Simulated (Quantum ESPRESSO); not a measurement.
# Electronic-structure run, with input and output: Ti (part 2 of 2)

Continued. System: Ti (P6₃/mmc, 2 atoms in the cell). Method: Kohn-Sham DFT of a periodic cell, LDA, PseudoDojo 0.4.1 SR LDA standard, no spin polarisation (Quantum ESPRESSO 7.5); cutoff 1142.88 eV, 10×10×6 k-mesh, fermi-dirac of 0.05 eV. The structure derives from an entry of the Crystallography Open Database.

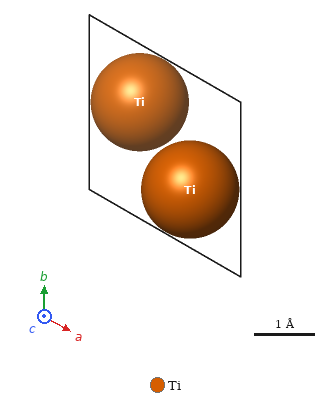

The input geometry (spheres-only view of the cell of the calculation, along the c axis).

### Log, continued
```
   -43.2759 -43.2759 -20.2171 -20.2171 -19.7807 -19.7807 -19.7432 -19.7432
    10.3563  10.3563  12.0532  12.0532  14.2027  14.2027  14.5363  14.5363
    16.2799  16.2799  16.5946

          k = 0.1000 0.1732 0.0000 (  3078 PWs)   bands (ev):

   -43.3873 -43.2692 -20.2584 -19.7985 -19.7565 -19.6866 -19.6521 -19.6118
     7.5702  10.8063  12.5646  12.7752  13.7391  13.8920  14.1974  14.2484
    14.2504  14.6519  16.0977

          k = 0.1000 0.1732 0.1051 (  3081 PWs)   bands (ev):

   -43.3795 -43.2772 -20.2253 -19.7862 -19.7743 -19.7152 -19.6453 -19.6199
     7.7788  10.7159  12.3177  12.8212  13.6023  13.8045  13.9167  14.3335
    14.6170  14.7544  16.0637

          k = 0.1000 0.1732 0.2101 (  3081 PWs)   bands (ev):

   -43.3580 -43.2990 -20.1338 -19.8721 -19.7534 -19.7097 -19.6601 -19.6414
     8.3734  10.1772  12.2081  12.9201  13.1756  13.6454  13.8373  14.1388
    15.0776  15.2225  15.8966

          k = 0.1000 0.1732-0.3152 (  3086 PWs)   bands (ev):

   -43.3286 -43.3286 -20.0057 -20.0057 -19.7139 -19.7139 -19.6669 -19.6669
     9.2502   9.2502  12.5451  12.5451  13.3239  13.3239  13.9282  13.9282
    15.5434  15.5434  15.8161

          k = 0.1000 0.2887 0.0000 (  3089 PWs)   bands (ev):

   -43.3568 -43.2599 -20.1853 -19.9179 -19.8605 -19.7498 -19.6891 -19.6416
     8.5258  11.2800  11.8940  12.2848  13.5177  13.5427  14.0234  14.6567
    14.9098  15.3286  16.1854

          k = 0.1000 0.2887 0.1051 (  3088 PWs)   bands (ev):

   -43.3503 -43.2664 -20.1730 -19.9071 -19.8721 -19.7628 -19.6806 -19.6494
     8.6962  11.2472  11.7474  12.3580  13.3418  13.6733  13.9018  14.6848
    15.0685  15.2755  16.1390

          k = 0.1000 0.2887 0.2101 (  3099 PWs)   bands (ev):

   -43.3327 -43.2842 -20.1319 -19.9711 -19.8247 -19.7573 -19.6916 -19.6701
     9.1814  10.7020  11.9132  12.5181  13.0599  13.4999  13.9815  14.5732
    15.3663  15.4525  15.9693

          k = 0.1000 0.2887-0.3152 (  3084 PWs)   bands (ev):

   -43.3085 -43.3085 -20.0601 -20.0601 -19.7661 -19.7661 -19.6975 -19.6975
     9.9008   9.9008  12.3320  12.3320  13.1287  13.1287  14.2718  14.2718
    15.6865  15.6865  16.0627

          k = 0.1000 0.4041 0.0000 (  3095 PWs)   bands (ev):

   -43.3230 -43.2537 -20.0960 -20.0482 -19.9548 -19.8104 -19.7420 -19.6688
     9.6653  11.2588  11.3829  12.1275  13.2844  13.6980  13.7089  15.2868
    15.6812  16.1486  16.2470

          k = 0.1000 0.4041 0.1051 (  3098 PWs)   bands (ev):

   -43.3183 -43.2583 -20.1423 -20.0153 -19.9478 -19.8106 -19.7281 -19.6757
     9.7454  11.1822  11.4657  12.2010  13.2459  13.6551  13.7719  15.2472
    15.7781  15.8311  16.3543

          k = 0.1000 0.4041 0.2101 (  3097 PWs)   bands (ev):

   -43.3057 -43.2710 -20.1646 -20.0768 -19.8650 -19.7901 -19.7316 -19.6908
     9.9879  10.8318  11.7987  12.3714  13.1257  13.5078  14.0182  14.9793
    15.6741  16.0116  16.3042

          k = 0.1000 0.4041-0.3152 (  3104 PWs)   bands (ev):

   -43.2884 -43.2884 -20.1393 -20.1393 -19.7989 -19.7989 -19.7211 -19.7211
    10.3763  10.3763  12.2214  12.2214  13.2371  13.2371  14.4532  14.4532
    16.0679  16.0680  16.4147

          k = 0.1000 0.5196 0.0000 (  3098 PWs)   bands (ev):

   -43.2981 -43.2538 -20.1291 -20.0205 -20.0127 -19.8461 -19.7950 -19.6855
    10.5349  10.9833  11.1121  12.1525  13.2205  13.4537  13.9913  15.9855
    16.1433  16.2744  17.0279

          k = 0.1000 0.5196 0.1051 (  3100 PWs)   bands (ev):

   -43.2951 -43.2567 -20.1720 -20.0608 -19.9560 -19.8323 -19.7742 -19.6925
    10.3995  10.9567  11.4752  11.9992  13.2589  13.6577  13.9869  15.8473
    16.0412  16.2226  16.9453

          k = 0.1000 0.5196 0.2101 (  3099 PWs)   bands (ev):

   -43.2870 -43.2648 -20.2077 -20.1390 -19.8759 -19.7917 -19.7669 -19.7042
    10.3440  10.8074  11.8109  12.1962  13.2025  13.8470  14.2197  15.2349
    15.9714  16.3565  16.7408

          k = 0.1000 0.5196-0.3152 (  3110 PWs)   bands (ev):

   -43.2759 -43.2759 -20.1960 -20.1960 -19.8160 -19.8160 -19.7302 -19.7302
    10.5099  10.5099  12.1519  12.1519  13.5237  13.5237  14.6818  14.6818
    16.1289  16.1289  17.0408

          k = 0.2000 0.3464 0.0000 (  3094 PWs)   bands (ev):

   -43.3268 -43.2540 -20.1071 -19.9848 -19.9705 -19.7962 -19.7348 -19.6993
     9.5574  11.5007  11.6157  11.8339  13.1636  13.6323  13.8205  14.9360
    15.6603  16.1625  16.1706

          k = 0.2000 0.3464 0.1051 (  3097 PWs)   bands (ev):

   -43.3220 -43.2589 -20.1296 -20.0013 -19.9211 -19.8255 -19.7086 -19.7064
     9.6718  11.3547  11.7391  11.9148  13.1554  13.6248  13.6880  14.9415
    15.7684  15.7998  16.3891

          k = 0.2000 0.3464 0.2101 (  3104 PWs)   bands (ev):

   -43.3087 -43.2723 -20.1414 -20.0546 -19.8421 -19.8324 -19.7277 -19.6937
     9.9957  10.9749  12.0238  12.1428  13.0207  13.2476  13.8828  14.8183
    15.6246  16.0548  16.4191

          k = 0.2000 0.3464-0.3152 (  3106 PWs)   bands (ev):

   -43.2905 -43.2905 -20.1132 -20.1132 -19.8155 -19.8155 -19.7171 -19.7171
    10.4678  10.4678  12.2988  12.2988  12.9044  12.9044  14.3212  14.3212
    16.1777  16.1777  16.4257

          k = 0.2000 0.4619 0.0000 (  3093 PWs)   bands (ev):

   -43.2983 -43.2535 -20.0716 -20.0219 -19.9936 -19.8663 -19.7935 -19.7454
    10.5921  11.2427  11.4165  11.8357  13.0316  13.4927  13.9598  15.4103
    16.1384  16.1545  17.0686

          k = 0.2000 0.4619 0.1051 (  3094 PWs)   bands (ev):

   -43.2953 -43.2565 -20.1172 -20.0547 -19.9343 -19.8772 -19.7711 -19.7369
    10.5955  11.2235  11.5234  11.9600  13.0580  13.3410  13.9645  15.3888
    15.8275  16.2485  17.1653

          k = 0.2000 0.4619 0.2101 (  3101 PWs)   bands (ev):

   -43.2871 -43.2647 -20.1589 -20.1095 -19.9065 -19.8402 -19.7647 -19.7094
    10.6649  11.0716  11.8465  12.3129  12.8817  13.0946  14.0794  14.9895
    15.7362  16.3839  17.2698

          k = 0.2000 0.4619-0.3152 (  3110 PWs)   bands (ev):

   -43.2759 -43.2759 -20.1548 -20.1548 -19.8679 -19.8679 -19.7213 -19.7213
    10.8429  10.8429  12.3019  12.3019  12.8334  12.8334  14.4121  14.4121
    16.1676  16.1676  17.5062

          k = 0.2000 0.5774 0.0000 (  3084 PWs)   bands (ev):

   -43.2840 -43.2567 -20.1044 -19.9875 -19.9721 -19.9094 -19.8332 -19.7619
    11.0713  11.1535  11.2529  11.8924  13.0702  13.2781  14.1512  15.8431
    16.1219  16.1477  17.8101

          k = 0.2000 0.5774 0.1051 (  3096 PWs)   bands (ev):

   -43.2822 -43.2585 -20.1345 -20.0409 -19.9707 -19.8530 -19.8168 -19.7511
    10.8457  11.3061  11.5778  11.8052  13.0080  13.2861  14.1689  15.7692
    15.8444  16.1966  17.8786

          k = 0.2000 0.5774 0.2101 (  3101 PWs)   bands (ev):

   -43.2771 -43.2635 -20.1720 -20.1207 -19.9394 -19.8417 -19.7716 -19.7188
    10.7995  11.2119  11.8959  12.1840  12.7417  13.1954  14.3100  15.0999
    15.8904  16.2196  17.9995

          k = 0.2000 0.5774-0.3152 (  3110 PWs)   bands (ev):

   -43.2703 -43.2703 -20.1698 -20.1698 -19.8904 -19.8904 -19.7211 -19.7211
    10.9512  10.9512  12.3032  12.3032  12.8050  12.8050  14.6018  14.6018
    16.0519  16.0519  18.2440

          k = 0.3000 0.5196 0.0000 (  3104 PWs)   bands (ev):

   -43.2768 -43.2597 -20.0696 -19.9790 -19.9442 -19.9288 -19.8573 -19.8206
    11.2009  11.3079  11.5703  11.6180  12.9908  13.1964  14.2458  15.6699
    16.0714  16.0862  18.1116

          k = 0.3000 0.5196 0.1051 (  3089 PWs)   bands (ev):

   -43.2756 -43.2608 -20.0702 -20.0609 -19.9855 -19.8672 -19.8225 -19.7917
    11.2308  11.3409  11.6108  11.7412  12.9756  13.0371  14.2222  15.6491
    15.7606  16.1228  18.2911

          k = 0.3000 0.5196 0.2101 (  3092 PWs)   bands (ev):

   -43.2725 -43.2639 -20.1256 -20.1102 -19.9850 -19.8850 -19.7589 -19.7302
    11.3027  11.3732  11.7900  12.0260  12.7086  12.8741  14.2333  15.0024
    15.8296  16.1433  18.5986

          k = 0.3000 0.5196-0.3152 (  3096 PWs)   bands (ev):

   -43.2682 -43.2682 -20.1421 -20.1421 -19.9369 -19.9369 -19.7177 -19.7177
    11.3607  11.3607  12.0650  12.0650  12.6537  12.6537  14.4620  14.4620
    16.0135  16.0135  18.9732

     the Fermi energy is    12.8478 ev

!    total energy              =    -237.37530372 Ry
     estimated scf accuracy    <          2.9E-10 Ry
     smearing contrib. (-TS)   =      -0.00153035 Ry
     internal energy E=F+TS    =    -237.37377337 Ry

     The total energy is F=E-TS. E is the sum of the following terms:
     one-electron contribution =     -82.64860620 Ry
     hartree contribution      =      48.81642369 Ry
     xc contribution           =     -34.45951287 Ry
     ewald contribution        =    -169.08207799 Ry

     convergence has been achieved in   8 iterations

     Forces acting on atoms (cartesian axes, Ry/au):

     atom    1 type  1   force =     0.00000000   -0.00000000    0.00000000
     atom    2 type  1   force =     0.00000000    0.00000000    0.00000000

     Total force =     0.000000     Total SCF correction =     0.000000

     Computing stress (Cartesian axis) and pressure

          total   stress  (Ry/bohr**3)                   (kbar)     P=      -96.92
  -0.00064303   0.00000000   0.00000000          -94.59        0.00        0.00
   0.00000000  -0.00064303   0.00000000            0.00      -94.59        0.00
   0.00000000   0.00000000  -0.00069059            0.00        0.00     -101.59

=------------------------------------------------------------------------------=
   JOB DONE.
=------------------------------------------------------------------------------=
```

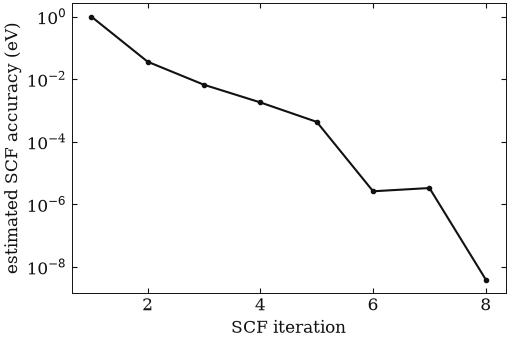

Convergence of the self-consistent field: estimated SCF accuracy against the iteration. The field takes 8 iterations in all.

The run was set up as follows.

### Input
```
&CONTROL
  calculation = 'scf'
  prefix = 'pwscf'
  outdir = './tmp'
  pseudo_dir = './pseudo'
  tprnfor = .true.
  tstress = .true.
  disk_io = 'low'
/
&SYSTEM
  ibrav = 0
  A = 2.95
  nat = 2
  ntyp = 1
  ecutwfc = 84
  nbnd = 19
  occupations = 'smearing'
  smearing = 'fd'
  degauss = 0.00367493
/
&ELECTRONS
  conv_thr = 4d-10
  electron_maxstep = 120
  mixing_beta = 0.5
/
ATOMIC_SPECIES
Ti    47.8670 Ti.upf
CELL_PARAMETERS alat
   1.0000000000    0.0000000000    0.0000000000
  -0.5000000000    0.8660254038    0.0000000000
   0.0000000000    0.0000000000    1.5864406780
ATOMIC_POSITIONS alat
Ti     0.5000000000    0.2886751346    1.1898305085
Ti     0.0000000000    0.5773502692    0.3966101695
K_POINTS automatic
10 10 6 0 0 0
```

### File bands.in
```
&CONTROL
  calculation = 'bands'
  prefix = 'pwscf'
  outdir = './tmp'
  pseudo_dir = './pseudo'
  disk_io = 'low'
  verbosity = 'high'
/
&SYSTEM
  ibrav = 0
  A = 2.95
  nat = 2
  ntyp = 1
  ecutwfc = 84
  nbnd = 19
  occupations = 'smearing'
  smearing = 'fd'
  degauss = 0.00367493
/
&ELECTRONS
  conv_thr = 1d-08
  electron_maxstep = 120
  mixing_beta = 0.5
  diago_full_acc = .true.
/
ATOMIC_SPECIES
Ti    47.8670 Ti.upf
CELL_PARAMETERS alat
   1.0000000000    0.0000000000    0.0000000000
  -0.5000000000    0.8660254038    0.0000000000
   0.0000000000    0.0000000000    1.5864406780
ATOMIC_POSITIONS alat
Ti     0.5000000000    0.2886751346    1.1898305085
Ti     0.0000000000    0.5773502692    0.3966101695
K_POINTS crystal
60
 0.0000000000  0.0000000000  0.0000000000 1
 0.0714285714  0.0000000000  0.0000000000 1
 0.1428571429  0.0000000000  0.0000000000 1
 0.2142857143  0.0000000000  0.0000000000 1
 0.2857142857  0.0000000000  0.0000000000 1
 0.3571428571  0.0000000000  0.0000000000 1
 0.4285714286  0.0000000000  0.0000000000 1
 0.5000000000  0.0000000000  0.0000000000 1
 0.4583333333  0.0833333333  0.0000000000 1
 0.4166666667  0.1666666667  0.0000000000 1
 0.3750000000  0.2500000000  0.0000000000 1
 0.3333333333  0.3333333333  0.0000000000 1
 0.2962962963  0.2962962963  0.0000000000 1
 0.2592592593  0.2592592593  0.0000000000 1
 0.2222222222  0.2222222222  0.0000000000 1
 0.1851851852  0.1851851852  0.0000000000 1
 0.1481481481  0.1481481481  0.0000000000 1
 0.1111111111  0.1111111111  0.0000000000 1
 0.0740740741  0.0740740741  0.0000000000 1
 0.0370370370  0.0370370370  0.0000000000 1
 0.0000000000  0.0000000000  0.0000000000 1
 0.0000000000  0.0000000000  0.1250000000 1
 0.0000000000  0.0000000000  0.2500000000 1
 0.0000000000  0.0000000000  0.3750000000 1
 0.0000000000  0.0000000000  0.5000000000 1
 0.0625000000  0.0000000000  0.5000000000 1
 0.1250000000  0.0000000000  0.5000000000 1
 0.1875000000  0.0000000000  0.5000000000 1
 0.2500000000  0.0000000000  0.5000000000 1
 0.3125000000  0.0000000000  0.5000000000 1
 0.3750000000  0.0000000000  0.5000000000 1
 0.4375000000  0.0000000000  0.5000000000 1
 0.5000000000  0.0000000000  0.5000000000 1
 0.4666666667  0.0666666667  0.5000000000 1
 0.4333333333  0.1333333333  0.5000000000 1
 0.4000000000  0.2000000000  0.5000000000 1
 0.3666666667  0.2666666667  0.5000000000 1
 0.3333333333  0.3333333333  0.5000000000 1
 0.3030303030  0.3030303030  0.5000000000 1
 0.2727272727  0.2727272727  0.5000000000 1
 0.2424242424  0.2424242424  0.5000000000 1
 0.2121212121  0.2121212121  0.5000000000 1
 0.1818181818  0.1818181818  0.5000000000 1
 0.1515151515  0.1515151515  0.5000000000 1
 0.1212121212  0.1212121212  0.5000000000 1
 0.0909090909  0.0909090909  0.5000000000 1
 0.0606060606  0.0606060606  0.5000000000 1
 0.0303030303  0.0303030303  0.5000000000 1
 0.0000000000  0.0000000000  0.5000000000 1
 0.5000000000  0.0000000000  0.5000000000 1
 0.5000000000  0.0000000000  0.4000000000 1
 0.5000000000  0.0000000000  0.3000000000 1
 0.5000000000  0.0000000000  0.2000000000 1
 0.5000000000  0.0000000000  0.1000000000 1
 0.5000000000  0.0000000000  0.0000000000 1
 0.3333333333  0.3333333333  0.0000000000 1
 0.3333333333  0.3333333333  0.1250000000 1
 0.3333333333  0.3333333333  0.2500000000 1
 0.3333333333  0.3333333333  0.3750000000 1
 0.3333333333  0.3333333333  0.5000000000 1
```

Command:
```bash
OMP_NUM_THREADS=1 pw.x -in pw.in > pw.out
OMP_NUM_THREADS=1 pw.x -in bands.in > bands.out
```

### Key numbers

| quantity | value |
| --- | --- |
| outcome | converged |
| space group (tolerance 0.01 Å) | P6₃/mmc (194) |
| electrons treated | 24 |
| free energy | −3229.6555 eV |
| Fermi energy | 12.848 eV |
| gap on the k-point mesh | none (metallic) |
| pressure | −9.69 GPa |
| largest force (length of the vector) | under 0.001 eV/Å |
| hardware | 1 thread of Arm Neoverse V2, 24 GiB of memory available, shared host |
| wall time | 72 s |
| peak memory | 0.1 GiB |

### Remarks

The cell is under a tension of 9.7 GPa at this level, so it is not at its volume of zero pressure.
